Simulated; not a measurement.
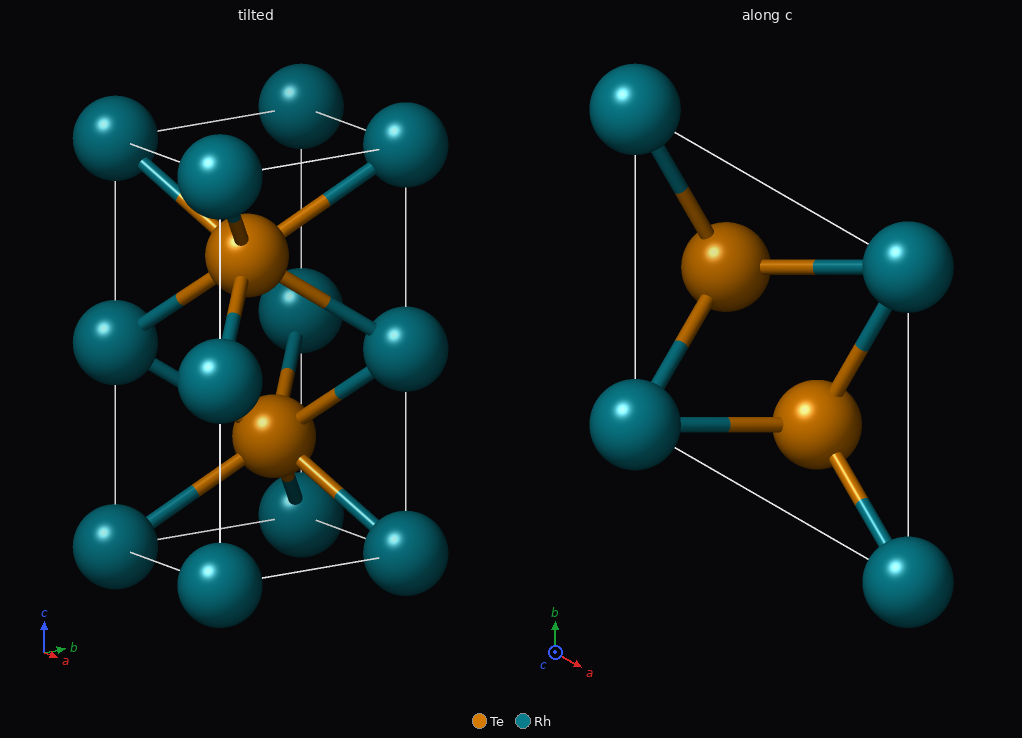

A ball-and-stick rendering, viewed slightly off an axis and along the c axis. The conventional unit cell is outlined; an atom on or near a face, edge or corner is repeated at each equivalent position.

TeRh, nickel arsenide (NiAs) type, space group P6_3/mmc (No. 194), a = 4.062 Å, b = 4.062 Å, c = 5.696 Å, α = 90.00°, β = 90.00°, γ = 120.00°. The starting point was a structure as deposited in the Crystallography Open Database. Earlier steps of the study may have refined or changed the cell and positions. A calculation with the program used it as input.

This one geometry was computed with an electronic-structure code (DFT, plane waves, PAW) at four levels of theory: r2SCAN, PBE with spin-orbit coupling, PBEsol and PBE.

> Which level gives the highest pressure at this volume, and what does that say about its equilibrium volume?

Highest: PBE with spin-orbit coupling (0.2 GPa) and PBE (0.0 GPa), which points to the largest equilibrium volume. Lowest, with the smallest volume: PBEsol (-5.7 GPa). Levels within 0.5 GPa of each other can't be told apart.

> How does the band gap change with the level of theory?

All levels give a metal.

> Collect the results in a table.

| level | cutoff (eV) | k-mesh of the run's cell | gap (eV) | pressure (GPa) |
| --- | --- | --- | --- | --- |
| r2SCAN | 500 | 12×12×8 | metal | -2.3 |
| PBE with spin-orbit coupling | 420 | 12×12×8 | metal | 0.2 |
| PBEsol | 420 | 12×12×8 | metal | -5.7 |
| PBE | 420 | 12×12×8 | metal | 0.0 |

Gaps are taken on the k-mesh, the band path or extra points of each run.

Wall times with 4 atoms in the input: PBEsol single point, 79 s; PBE single point, 79 s; r2SCAN single point, 2.5 min; PBE single point with spin-orbit coupling, 4.7 min. They ran on one thread of Arm Neoverse V2. Launch command: `dft run input.yaml --threads 1 --pin off --max-ram 2560MiB --backend cpu --events-out ev --progress --plain --runs-dir out`. This isn't a like-for-like benchmark. The hosts were shared, and the program was a development build.
